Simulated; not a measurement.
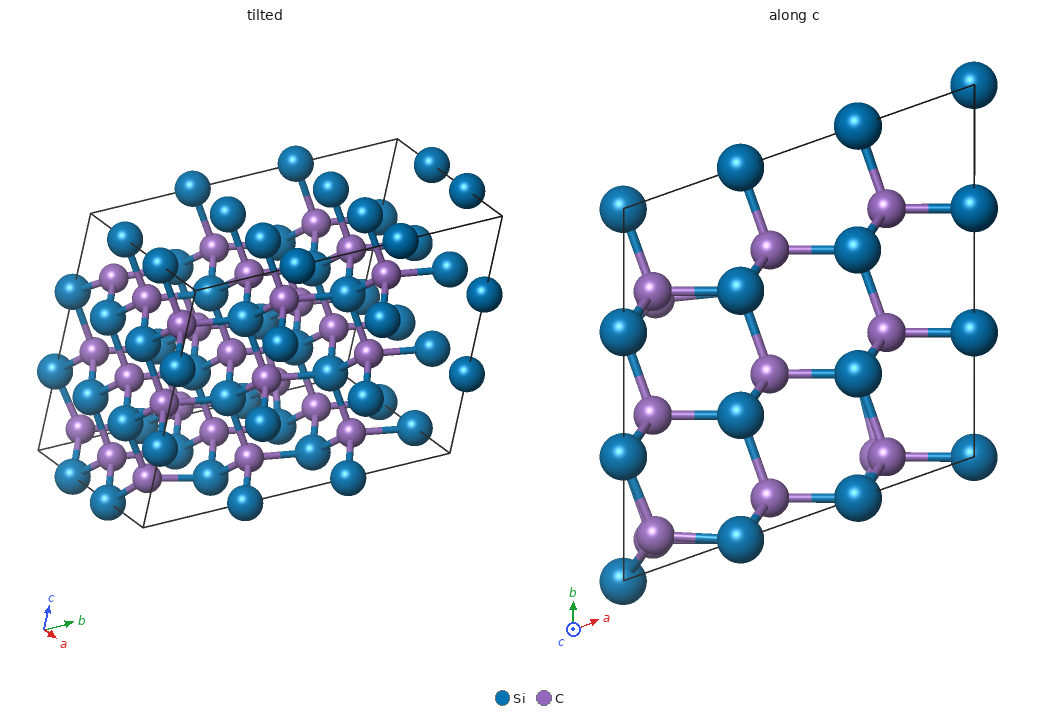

We look at a ball-and-stick model of the crystal slightly off an axis and along the c axis. Atoms at the boundary of the simulation cell (the box) are drawn once for each face, edge or corner they touch.

The composition is Si$_{26}$C$_{27}$.

### What are the neighbours of Si?

Each Si has four C in a tetrahedral arrangement.

### Does the bonding give isolated units, chains, sheets or a framework?

The bonds build a three-dimensional framework.

Its origin is a structure as deposited in the Crystallography Open Database, repeated into a supercell with a point defect put in. The atoms were relaxed in a fixed cell with DFT, PBE, plane-wave PAW, scalar-relativistic, frozen cores.

Run time: the run behind this (53 atoms in its input) took 28 s of wall time on 4 threads of Intel Xeon Platinum 8375C (Ice Lake), with a peak memory of 2.1 GiB. The host was shared, and the program was a development build.
